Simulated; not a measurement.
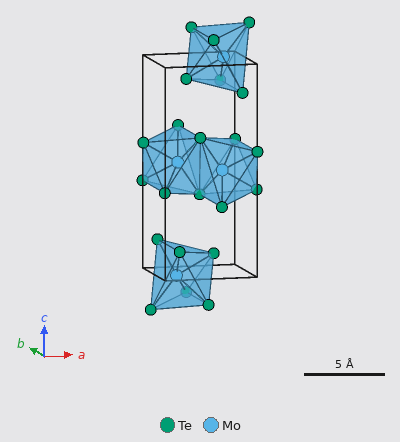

**Figure 1.** The structure of run 1 (polyhedral view of the cell of the calculation, seen slightly off an axis; polyhedra are completed across the faces of the cell).

# What a change does: geometry relaxation on MoTe2

System: MoTe2 (P2₁/m, 12 atoms in the cell).
Method of run 1: Kohn-Sham DFT of a periodic cell, revPBE with D4, built-in PAW, no spin polarisation.

The structure derives from an entry of the Crystallography Open Database. Text and figures count atoms from 1; the logs count them from 0 in places.

## Input, run 1
```yaml
crystal:
  lattice:
    - [6.33, 0.0, 0.0]
    - [0.0, 3.469, 0.0]
    - [-0.9467947088, 0.0, 13.8276237937]
  atoms:
    - { symbol: Te, position: [0.9437, 0.75, 0.6045] }
    - { symbol: Te, position: [0.0563, 0.25, 0.3955] }
    - { symbol: Te, position: [0.903, 0.25, 0.8514] }
    - { symbol: Te, position: [0.097, 0.75, 0.1486] }
    - { symbol: Te, position: [0.4112, 0.75, 0.8955] }
    - { symbol: Te, position: [0.5888, 0.25, 0.1045] }
    - { symbol: Te, position: [0.4432, 0.25, 0.6484] }
    - { symbol: Te, position: [0.5568, 0.75, 0.3516] }
    - { symbol: Mo, position: [0.8167, 0.75, 0.9926] }
    - { symbol: Mo, position: [0.1833, 0.25, 0.0074] }
    - { symbol: Mo, position: [0.6819, 0.25, 0.4934] }
    - { symbol: Mo, position: [0.3181, 0.75, 0.5066] }
hamiltonian:
  xc: revpbe
  pseudopotentials: { kind: paw }
  dispersion: d4
kpoints:
  mp_grid: { grid: [4, 8, 2] }
scf:
  occupations: { method: fermi_dirac, width: 0.05 }
output:
  forces: true
  stress: true
relax:
  f_tol: 0.01
  max_steps: 40
  cell: { stress_tol: 0.05 }
```

Launched with:
```bash
dft run input.yaml --threads 4 --pin off --max-ram 11264MiB --backend cpu --events-out ev --progress --plain --runs-dir out
```

Hardware: 4 threads of Intel Xeon @ 2.50GHz (Skylake/Cascade Lake), 189 GiB of memory available, shared host.

## Output, shortened to warnings, some set-up lines, iterations and results (run 1)
```
WARN: dispersion: an atom stands within reach of a switch of its C6 between two reference coordination numbers of its element: through that C6 alone, e_disp changes by 0.025 eV or more while the distances to its neighbours run over a stretch of 0.05 Å that contains this geometry (sites counted from 0 in the run's list of atoms or, in a supercell that it derives, in that cell's: here a list of 12) …
WARN: dispersion: an atom stands within reach of a switch of its C6 between two reference coordination numbers of its element: through that C6 alone, e_disp changes by 0.025 eV or more while the distances to its neighbours run over a stretch of 0.05 Å that contains this geometry (sites counted from 0 in the run's list of atoms or, in a supercell that it derives, in that cell's: here a list of 12) …
WARN: dispersion: an atom stands within reach of a switch of its C6 between two reference coordination numbers of its element: through that C6 alone, e_disp changes by 0.025 eV or more while the distances to its neighbours run over a stretch of 0.05 Å that contains this geometry (sites counted from 0 in the run's list of atoms or, in a supercell that it derives, in that cell's: here a list of 12) …
WARN: dispersion: an atom stands within reach of a switch of its C6 between two reference coordination numbers of its element: through that C6 alone, e_disp changes by 0.025 eV or more while the distances to its neighbours run over a stretch of 0.05 Å that contains this geometry (sites counted from 0 in the run's list of atoms or, in a supercell that it derives, in that cell's: here a list of 12) …
WARN: dispersion: an atom stands within reach of a switch of its C6 between two reference coordination numbers of its element: through that C6 alone, e_disp changes by 0.025 eV or more while the distances to its neighbours run over a stretch of 0.05 Å that contains this geometry (sites counted from 0 in the run's list of atoms or, in a supercell that it derives, in that cell's: here a list of 12) …
Basis set: ecut = 420 eV, 5919 PW (Γ), exchange–correlation on 90×48×192 points (8 copies of the dense FFT grid, shifted against one another)
Symmetry: 4 space group operations
k-points: 30 of 64
Initial density: superposition of atomic densities (neutral atoms: chi_scale 0, normalization atom), corrected by the library's trained network
[...]
SCF iter   1: F=—  HF=-75747.445976 eV  |F-HF|=—  |Δ(HF+E_count)|=         —  Δρ=4.34e-3  dr2=3.69e-2  ethr=1.77e-3  ⟨swp⟩=6.0  Hψ=12150  notcnv=0  defer=36
SCF iter   2: F=—  HF=-75747.468310 eV  |F-HF|=—  |Δ(HF+E_count)|=   2.23e-2  Δρ=1.77e-3  dr2=3.53e-2  ethr=2.00e-5  ⟨swp⟩=3.0  Hψ=8019  notcnv=0  defer=226
SCF iter   3: F=—  HF=-75747.464950 eV  |F-HF|=—  |Δ(HF+E_count)|=   3.36e-3  Δρ=8.49e-4  dr2=7.68e-3  ethr=1.92e-5  ⟨swp⟩=2.0  Hψ=4173  notcnv=0  defer=226
SCF iter   4: F=—  HF=-75747.464360 eV  |F-HF|=—  |Δ(HF+E_count)|=   5.90e-4  Δρ=2.66e-4  dr2=6.59e-4  ethr=4.18e-6  ⟨swp⟩=1.9  Hψ=3348  notcnv=0  defer=226
SCF iter   5: F=—  HF=-75747.464291 eV  |F-HF|=—  |Δ(HF+E_count)|=   6.90e-5  Δρ=5.61e-5  dr2=3.17e-5  ethr=3.58e-7  ⟨swp⟩=2.0  Hψ=3703  notcnv=0  defer=226
[... 67 lines ...]
SCF iter   4: F=—  HF=-75747.617187 eV  |F-HF|=—  |Δ(HF+E_count)|=   3.87e-8  Δρ=6.03e-7  dr2=1.28e-9  ethr=1.54e-11  ⟨swp⟩=2.0  Hψ=6118  notcnv=0
SCF iter   5: F=—  HF=-75747.617187 eV  |F-HF|=—  |Δ(HF+E_count)|=  2.04e-10  Δρ=1.31e-7  dr2=2.83e-10  ethr=1.00e-12  ⟨swp⟩=1.5  Hψ=3421  notcnv=0
SCF iter   6: F=-75747.617187 eV  HF=-75747.617187 eV  |F-HF|=4.37e-11  |Δ(HF+E_count)|=  2.91e-11  Δρ=5.40e-8  dr2=5.66e-11  ethr=1.00e-12  ⟨swp⟩=4.1  Hψ=9937  notcnv=0
SCF 8 converged in 6 iterations: F = -75747.617187 eV  dr2 = 5.66e-11
relax step   8: F+E_penalty+E_count = -75747.61718746 eV  Δ(F+E_penalty+E_count) = +3.361e-3 eV  max|allowed force component| = 2.135e-3 eV/Å  Δτ_max = 0.0000 Å  P = -0.000 …
basis re-selected at this cell: Δ(F+E_penalty+E_count) = +3.361e-3 eV, ΔP = +0.000 GPa vs the last step (what re-selecting the basis moved, of the pressure what is left beyond the Pulay correction that the steps carried, after the strain that the cell walked since its last selection, with what the …
dispersion: the relaxed geometry stands within reach of a switch of an atom's C6, across which e_disp changes (each atom's share, over what another start of this relaxation can change, counted as every distance, since the cell relaxes too: site 8 (Mo), some 0.04 eV, crossed with nearer neighbours; …
SCF converged after 6 iterations
Free energy (F): -75747.617187 eV
Harris-Foulkes:  -75747.617187 eV  (|F-HF|=4.37e-11)
Internal energy: -75747.582579 eV  (E = F + TS)
E sigma→0 (E₀):  -75747.599883 eV
Entropy (-TS):   -0.034609 eV (-2.884 meV/atom)
Fermi energy:    13.692478 eV
--- Per-component energies (eV) ---
  E_band       = -2141.050161
  E_kinetic    = 3221.147734
  E_local      = -13588.696621  (includes V_loc(G=0)·N_el)
  E_nonlocal   = -1914.485853
  E_hartree    = 7755.349630
  E_xc         = -1735.066884
  E_vxc        = -1756.184789  (∫ρ·V_xc dr)
  E_paw        = -50176.661466  (= ΣΔE_a)
  E_vpaw       = -3613.528762  (= ΣTr[D̂ρ^β])
  E_aug_tail   = -0.001216  (compensation charges beyond the density's cutoff)
  E_ewald      = -19297.469080
  E_disp       = -11.213902  (pairwise vdW)
  E_core_change = -0.484920  (= ΣΔE_core)
  E_smearing   = -0.034609  (= −TS)
[...]
```

Run 2 used a changed input.

## The two runs side by side

| quantity | run 1 | run 2 |
| --- | --- | --- |
| outcome | converged | converged |
| free energy per atom (eV) | −6312.3014 | −6306.1105 |
| energy per atom, smearing taken to zero (eV) | −6312.3000 | −6306.1091 |
| pressure (GPa) | 0.00 | 0.01 |
| volume per atom (Å³) | 23.91 | 24.39 |
| largest force (eV/Å) | 0.002 | 0.006 |
| SCF iterations | 61 | 50 |
| irreducible k-points | 30 | 30 |
| wall time (shared host) | 2.9 min | 2.7 min |

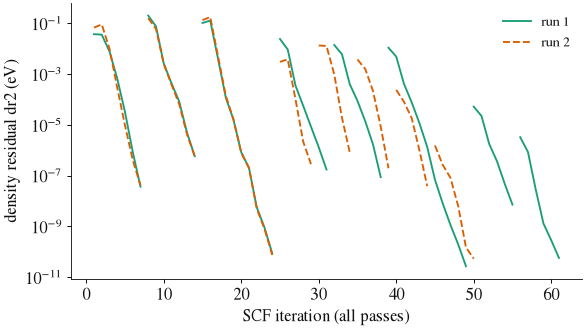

**Figure 2.** Convergence of the two runs: density residual dr2 against the SCF iteration. A break in a curve parts two SCF passes. Run 1 takes 61 iterations in all, and run 2 takes 50.

What was changed in the input?

The change (lines with − go, lines with + come):
```diff
-  xc: revpbe
+  xc: pbe
```

The total energies belong to different methods, so their difference says nothing on which is more stable or more accurate. The volume per atom goes from 23.91 to 24.39 Å³. The functional changes from revPBE to PBE. The SCF takes 50 iterations over all geometry steps against 61.

## Output, shortened to warnings, some set-up lines, iterations and results (run 2)
```
WARN: dispersion: an atom stands within reach of a switch of its C6 between two reference coordination numbers of its element: through that C6 alone, e_disp changes by 0.025 eV or more while the distances to its neighbours run over a stretch of 0.05 Å that contains this geometry (sites counted from 0 in the run's list of atoms or, in a supercell that it derives, in that cell's: here a list of 12) …
Basis set: ecut = 420 eV, 5919 PW (Γ), exchange–correlation on 90×48×192 points (8 copies of the dense FFT grid, shifted against one another)
Symmetry: 4 space group operations
k-points: 30 of 64
Initial density: superposition of atomic densities (neutral atoms: chi_scale 0, normalization atom), corrected by the library's trained network
[...]
SCF iter   1: F=—  HF=-75673.252324 eV  |F-HF|=—  |Δ(HF+E_count)|=         —  Δρ=4.49e-3  dr2=6.66e-2  ethr=1.77e-3  ⟨swp⟩=6.0  Hψ=12147  notcnv=0  defer=34
SCF iter   2: F=—  HF=-75673.273375 eV  |F-HF|=—  |Δ(HF+E_count)|=   2.11e-2  Δρ=2.78e-3  dr2=8.99e-2  ethr=3.62e-5  ⟨swp⟩=2.0  Hψ=5246  notcnv=0  defer=226
SCF iter   3: F=—  HF=-75673.264922 eV  |F-HF|=—  |Δ(HF+E_count)|=   8.45e-3  Δρ=9.57e-4  dr2=9.88e-3  ethr=3.62e-5  ⟨swp⟩=2.0  Hψ=4238  notcnv=0  defer=226
SCF iter   4: F=—  HF=-75673.263883 eV  |F-HF|=—  |Δ(HF+E_count)|=   1.04e-3  Δρ=1.92e-4  dr2=2.89e-4  ethr=5.37e-6  ⟨swp⟩=2.0  Hψ=3633  notcnv=0  defer=226
SCF iter   5: F=—  HF=-75673.263840 eV  |F-HF|=—  |Δ(HF+E_count)|=   4.30e-5  Δρ=3.31e-5  dr2=9.40e-6  ethr=1.57e-7  ⟨swp⟩=2.0  Hψ=4058  notcnv=0  defer=226
[... 56 lines ...]
SCF iter   4: F=—  HF=-75673.326499 eV  |F-HF|=—  |Δ(HF+E_count)|=   9.95e-9  Δρ=1.12e-6  dr2=6.19e-9  ethr=4.40e-11  ⟨swp⟩=2.0  Hψ=5974  notcnv=0
SCF iter   5: F=—  HF=-75673.326499 eV  |F-HF|=—  |Δ(HF+E_count)|=   1.11e-9  Δρ=2.41e-7  dr2=1.47e-10  ethr=3.36e-12  ⟨swp⟩=2.0  Hψ=5991  notcnv=0
SCF iter   6: F=-75673.326499 eV  HF=-75673.326499 eV  |F-HF|=4.37e-11  |Δ(HF+E_count)|=  8.73e-11  Δρ=9.45e-8  dr2=5.32e-11  ethr=1.00e-12  ⟨swp⟩=4.3  Hψ=10106  notcnv=0
SCF 8 converged in 6 iterations: F = -75673.326499 eV  dr2 = 5.32e-11
relax step   8: F+E_penalty+E_count = -75673.32649930 eV  Δ(F+E_penalty+E_count) = +2.136e-3 eV  max|allowed force component| = 5.664e-3 eV/Å  Δτ_max = 0.0000 Å  P = +0.009 …
basis re-selected at this cell: Δ(F+E_penalty+E_count) = +2.136e-3 eV, ΔP = +0.000 GPa vs the last step (what re-selecting the basis moved, of the pressure what is left beyond the Pulay correction that the steps carried, after the strain that the cell walked since its last selection, with what the …
SCF converged after 6 iterations
Free energy (F): -75673.326499 eV
Harris-Foulkes:  -75673.326499 eV  (|F-HF|=4.37e-11)
Internal energy: -75673.291926 eV  (E = F + TS)
E sigma→0 (E₀):  -75673.309213 eV
Entropy (-TS):   -0.034574 eV (-2.881 meV/atom)
Fermi energy:    13.236435 eV
--- Per-component energies (eV) ---
  E_band       = -2215.126615
  E_kinetic    = 3220.383616
  E_local      = -14076.715083  (includes V_loc(G=0)·N_el)
  E_nonlocal   = -1906.320447
  E_hartree    = 7961.690354
  E_xc         = -1732.999792
  E_vxc        = -1755.881590  (∫ρ·V_xc dr)
  E_paw        = -50107.296920  (= ΣΔE_a)
  E_vpaw       = -3619.972678  (= ΣTr[D̂ρ^β])
  E_aug_tail   = -0.001236  (compensation charges beyond the density's cutoff)
  E_ewald      = -19025.172635
  E_disp       = -6.859782  (pairwise vdW)
  E_smearing   = -0.034574  (= −TS)
  E_closure    = -0.000000  (closes the sum)
  Σ components = -75673.326499   (vs F -75673.326499, Δ=0.00e0)
--- Forces (eV/Å), atoms counted from 1 ---
  atom   1  Te    -0.00566354     0.00000000    -0.00211700
  atom   2  Te     0.00566354    -0.00000000     0.00211700
  atom   3  Te    -0.00036754     0.00000000    -0.00123986
  atom   4  Te     0.00036754     0.00000000     0.00123986
  atom   5  Te     0.00122080     0.00000000     0.00193295
  atom   6  Te    -0.00122080    -0.00000000    -0.00193295
  atom   7  Te     0.00329279     0.00000000     0.00344567
  atom   8  Te    -0.00329279    -0.00000000    -0.00344567
  atom   9  Mo     0.00062664    -0.00000000     0.00248608
  atom  10  Mo    -0.00062664     0.00000000    -0.00248608
  atom  11  Mo     0.00345779     0.00000000    -0.00082089
  atom  12  Mo    -0.00345779    -0.00000000     0.00082089
  max |Σ_I F_I| component: 1.73e-18 eV/Å
--- Stress (GPa, compression-positive) ---
[...]
```

For run 1: Points of doubt noted for this run: forces on files of another functional.
